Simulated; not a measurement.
A structure file:

```cif
data_structure
_symmetry_space_group_name_H-M 'P 1'
_symmetry_Int_Tables_number 1
_cell_length_a 3.0639
_cell_length_b 3.0639
_cell_length_c 3.0639
_cell_angle_alpha 90.000
_cell_angle_beta 90.000
_cell_angle_gamma 90.000
_cell_volume 28.76
loop_
_atom_site_label
_atom_site_type_symbol
_atom_site_fract_x
_atom_site_fract_y
_atom_site_fract_z
_atom_site_occupancy
Nb1 Nb 0.00000 0.00000 0.00000 1
Ru1 Ru 0.50000 0.50000 0.50000 1
```

Summarise the structure in words.

Answer. Formula: NbRu. The atoms follow space group Pm-3m (No. 221); the Bravais lattice is primitive cubic. The structure is of the kind named caesium chloride (CsCl, B2) type. Atoms per cell: 2 (1 Nb, 1 Ru). Nb is coordinated by eight Ru in a cubic arrangement at 2.65 Å. Each Ru is bonded to eight Nb in a cubic arrangement at 2.65 Å. Not all metal-metal contacts are counted. The bonds build a three-dimensional framework.

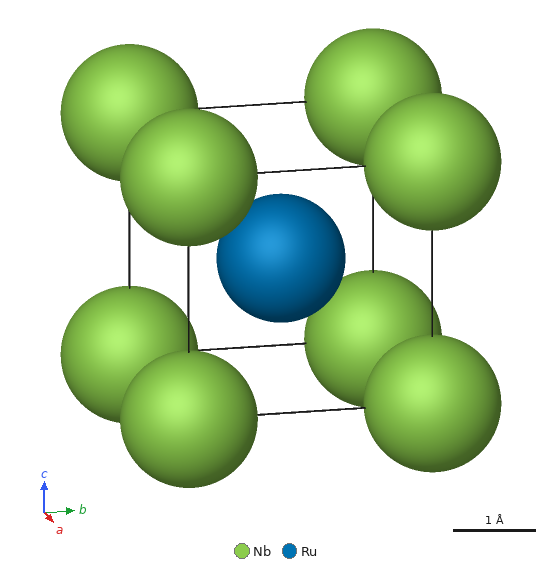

Spheres-only representation of a periodic structure, projected slightly off an axis. The conventional unit cell is drawn as a box.

Provenance: a structure as deposited in the Crystallography Open Database. The cell was then strained or its atoms displaced on purpose. It was run through an electronic-structure code as a DFT input.

At this level of theory the cell isn't at rest (compressed, at 22 GPa), so its distances can differ from those at equilibrium, the more so the softer the solid.

Time and hardware: the PBEsol single point behind this (2 atoms in its input) needed 3.5 s (wall time) on one thread (processor not recorded). The program was a development build.
